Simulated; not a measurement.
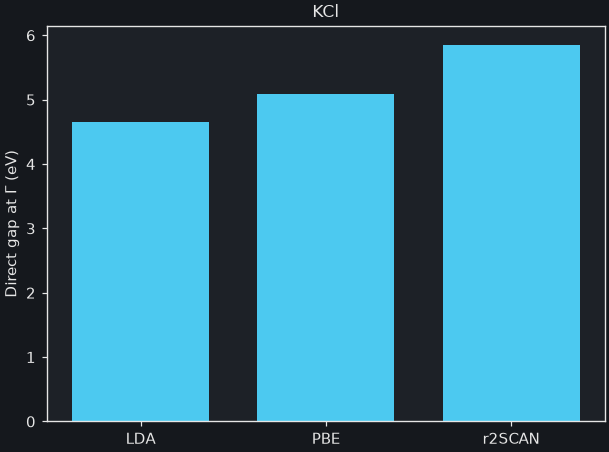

Direct gap at Γ, by several methods on one cell of CsCl-type KCl, space group Pm-3m (No. 221), 2 atoms in the cell, volume scaled by a factor 0.98; cubic a = 3.813 Å. All runs are without spin-orbit coupling and carry no moments. The smallest gap is indirect or lies off these points.

| method | program | Γ (eV) |
| --- | --- | --- |
| LDA | LAPW | 4.66 |
| PBE | LAPW | 5.09 |
| r2SCAN | LAPW | 5.85 |

**Estimate the HSE06 values. It was run as: HSE06, built-in PAW, 4×4×4 k mesh, 420 eV cutoff, Fermi-Dirac smearing of 0.05 eV.**

Exact exchange opens the gap over the semilocal values shown, the highest of which is 5.85 eV (r2SCAN) at Γ. HSE06 gives 6.43 eV at Γ, which is +1.34 eV from PBE at Γ.

**How do the methods rank at Γ?**

From low to high: LDA 4.66, PBE 5.09, r2SCAN 5.85, HSE06 6.43 eV.

Settings. LDA: all-electron LAPW, 7×7×7 k mesh, Fermi-Dirac smearing of 0.05 eV. PBE: all-electron LAPW, 7×7×7 k mesh, Fermi-Dirac smearing of 0.05 eV. r2SCAN: all-electron LAPW, 7×7×7 k mesh, Fermi-Dirac smearing of 0.05 eV.

These are four of the 6 methods that were run on this cell. Runs that lie over 0.07 eV from the median of the programs for their method weren't drawn. The runs come from different bases and meshes, which adds differences of its own. The usual form of KCl is rocksalt. LDA, GGA and most meta-GGA functionals understate gaps. HSE06: the k mesh is thin for exact exchange. HSE06: the PAW data sets were made with another functional. Over all k points computed the smallest gap is 4.47 eV in LDA, 4.90 eV in PBE, 5.67 eV in r2SCAN and 6.21 eV in HSE06, and a mesh with an odd division can miss a smaller one.

Wall times with 2 atoms in the input: LDA single point, 1.2 s on one thread; r2SCAN single point, 2 s on one thread; PBE single point, 2.9 s on one thread; HSE06 single point, 13 s on one NVIDIA H100 GPU, with 2 threads. They ran on 1 to 2 threads of various AMD EPYC and Intel Xeon processors, plus one NVIDIA H100 GPU for one of the runs. The times give a sense of scale, and aren't a controlled comparison. The hosts were shared with other jobs. The program was a development build.
